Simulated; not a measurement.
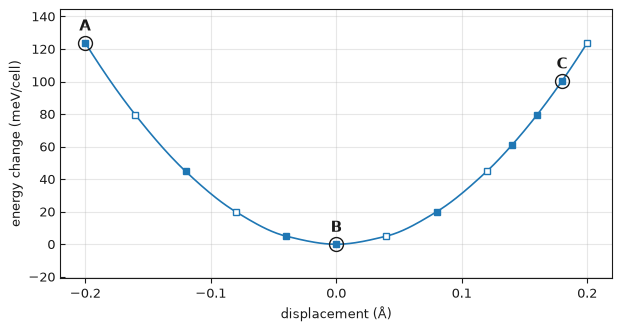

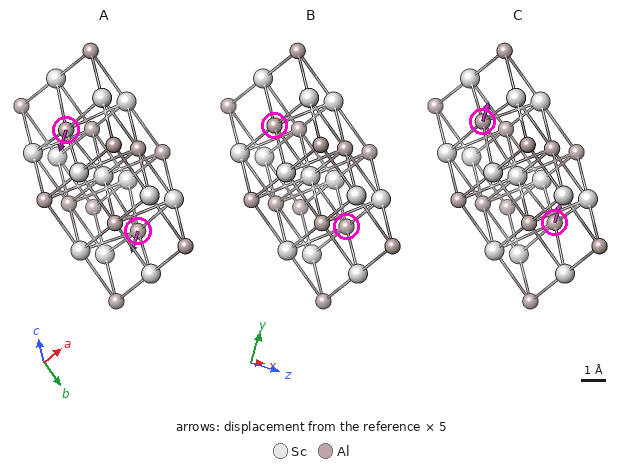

A crystal of ScAl (Pm-3m): an Al atom (one in each cell of 8 atoms) is moved along Cartesian [0 1 0], all else fixed. The lettered frames are marked on the plot. Hollow markers are points alike by symmetry, not computed again. Style: ball-and-stick. Shown: the cell of the calculation, from a free direction. The ringed atoms are those of the scanned coordinate. Purple arrows: displacements from the reference.

These are results of an electronic-structure code, DFT r2SCAN, scalar-relativistic, plane waves, PAW, not measurements. Settings: plane-wave cutoff 500 eV; k-point mesh 12 × 12 × 12; occupations gaussian; smearing width 0.15 eV; no spin polarisation. Energies (free energies at the smearing named) are counted from the relaxed crystal.

> Read off the main features of the energy profile.

Of the computed points the lowest is at the displacement 0.00 Å, 0.0 meV/cell. The end points stand at 123.7 meV/cell (−0.20 Å) and 123.7 meV/cell (0.20 Å). A fit over the points gives a curvature at zero of about 6.2 eV/Å². The well is symmetric. At the highest point the shortest interatomic distance is 2.81 Å, against 2.92 Å in the reference. The distortion takes the space group from Pm-3m to I4mm.

Run times: 8 of the runs behind this (r2SCAN single point; inputs of 8 atoms) needed 17 to 52 s of wall time each (median 43 s), on one thread of AMD EPYC 9R45 (Zen 5). Launch command: `dft run input.yaml --threads 1 --pin off --max-ram 2560MiB --backend cpu --events-out ev --progress --plain --runs-dir out`. The hosts were shared, and the program was a development build.
